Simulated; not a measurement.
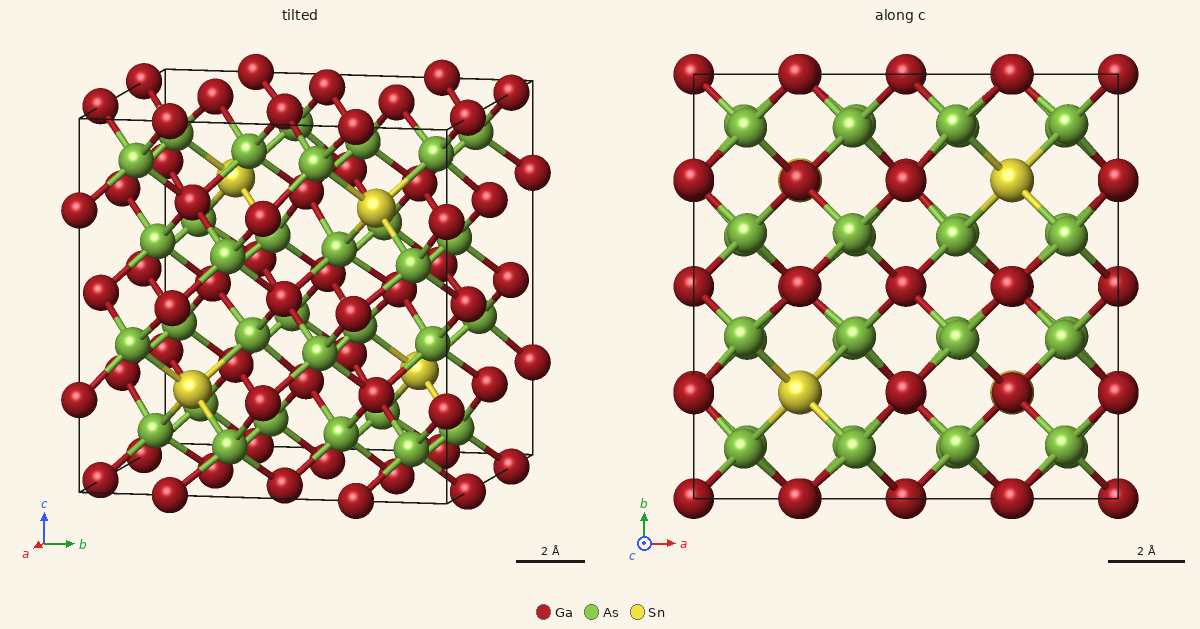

Crystal structure, ball-and-stick style, seen slightly off an axis and along the c axis. Thin lines show the drawn cell (a repeat of the simulation cell), with boundary atoms drawn in all their periodic places.

Edges and angles: a = 11.207 Å, b = 11.207 Å, c = 11.207 Å, α = 90.00°, β = 90.00°, γ = 90.00°.

The bonds drawn are As–Ga up to 3.03 Å, As–Sn up to 3.23 Å (cut-off distances).

The composition is Ga$_{7}$SnAs$_{8}$.

> What surrounds each Ga atom?

Each Ga has four As in a tetrahedral arrangement at about 2.4 Å.

> What does the coordination shell of Sn look like?

Four As in a tetrahedral arrangement at about 2.6 Å.

> What is the topology of the bonding, in broad terms?

The bonds build a three-dimensional framework.

Provenance: a structure listed in the Materials Project, repeated into a supercell with a point defect put in. The atoms were relaxed in a fixed cell with DFT LDA, scalar-relativistic, plane waves, PAW.

Run time: the LDA relaxation behind this (16 atoms in its input) took 5.2 min of wall time on 4 threads of Intel Xeon at 2.7 GHz, with a peak memory of 1.9 GiB. The host was shared with other jobs. The program was a development build.
